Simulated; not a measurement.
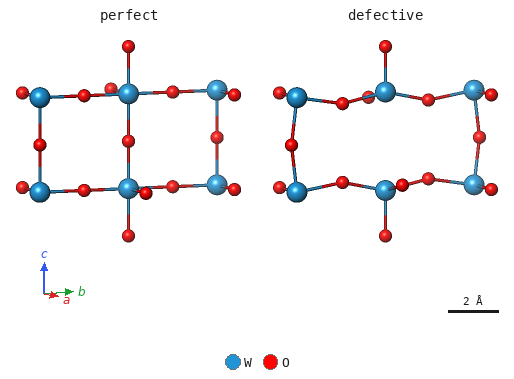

Left: perfect WO3. Right: the same region with one point defect, after relaxing the atoms in a supercell of 32 sites. Style: ball-and-stick. Shown: the atoms within 5.4 Å of one point, in a slice 3.4 Å thick across the line of sight, slightly off an axis.

Method: DFT PBE, scalar-relativistic, plane waves, PAW. (plane-wave cutoff 420 eV; k-point mesh 1 × 1 × 1; occupations gaussian; smearing width 0.01 eV; no spin polarisation) The cell is small and the k-mesh coarse, so the numbers are rough. The axes drawn are those of the host's conventional cell.

**What kind of defect was made?**

An oxygen atom is taken out (a vacancy).

The charge state of the cell is 0.

**What does the relaxation do around it?**

Around the empty O site the host had 2 W at 1.91 Å; after relaxation the nearest atoms are 2 W at 1.99 Å. Of the host's atoms, an oxygen atom moves furthest from its site, by 0.33 Å. Relaxing the atoms from the host's sites lowers the energy by 2.65 eV. At a tolerance of 0.02 Å the relaxed supercell has space group I4/mmm.

Wall times, where recorded: PBE single point (32 atoms), 3.3 s on 4 threads of Arm Neoverse N1; PBE relaxation (31 atoms), 18 s on 4 threads of Arm Neoverse V2. This isn't a like-for-like benchmark. The machines were shared, so the times are rough. The program was a development build.
